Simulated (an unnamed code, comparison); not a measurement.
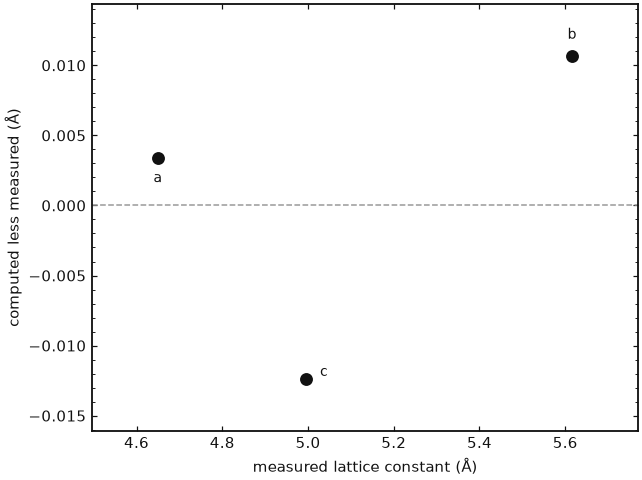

The plot gives the computed comparison of calculated and measured values of the lattice constant for FeNbO₄, space group P2/c (No. 13). The deviations are plotted against the measured values.

Calculation (unnamed code): density functional and related methods for the ideal system with static nuclei, beside a published experiment.

```tsv
setting	value
measurement temperature	300 K
method	r2SCAN
wave cutoff	500 eV
k mesh	4x4x4
```

The measurement: XRD Rietveld refinement; powder.

### How well does the calculation follow the measurement?

The mean deviation, computed less measured, is 0.001 Å and the mean absolute deviation 0.009 Å.

Note: about the measurement of a: sample contains Nb2O5, NbO2 and Fe2O3 impurities; modest refinement quality (chi2 about 7); same axis in the same P2/c setting; 300 K against static lattice; about the measurement of b: sample contains Nb2O5, NbO2 and Fe2O3 impurities; modest refinement quality (chi2 about 7); same axis in the same P2/c setting; 300 K against static lattice; about the measurement of c: sample contains Nb2O5, NbO2 and Fe2O3 impurities; modest refinement quality (chi2 about 7); same axis in the same P2/c setting; 300 K against static lattice.

Notes kept with the whole set of runs made for this paper; some concern runs or levels that aren't shown here:
- the PBE+U run may lie on a higher electronic state than the lowest, so its differences and fits are less sure
- the PBE run may lie on a higher electronic state than the lowest, so its differences and fits are less sure
- the r2SCAN run may lie on a higher electronic state than the lowest, so its differences and fits are less sure
- Runs in an order other than the parallel one start from the cell relaxed with parallel moments.
- Several PBE runs start on purpose from the saved state of the run before and warn of a different spin seed; their moments stay within 0.005 μB of the ground state's.
- Several PBE+U runs start on purpose from the saved state of the run before and warn of a different spin seed; their moments stay within 0.005 μB of the ground state's.
- Several r2SCAN runs start on purpose from the saved state of the run before and warn of a different spin seed; their moments stay within 0.005 μB of the ground state's.
- Under +U the open shells can settle in a state that is not the lowest; the run searched for lower states on a coarse mesh only.

Wall time of the runs with 12 atoms in the input, where recorded: PBE+U cell relaxation, 92 s on 8 threads of Intel Xeon at 2.5 GHz (Skylake/Cascade Lake); PBE cell relaxation, 1.7 min on 4 threads of Intel Xeon at 2.5 GHz (Skylake/Cascade Lake); r2SCAN cell relaxation, 3.1 min on 8 threads of Arm Neoverse N1. Launch command of the longest: `dft run input.yaml --threads 8 --pin off --max-ram 22528MiB --backend cpu --events-out ev --progress --plain --runs-dir out`. This isn't a like-for-like benchmark. The hosts were shared with other jobs. The unnamed code was a development build.
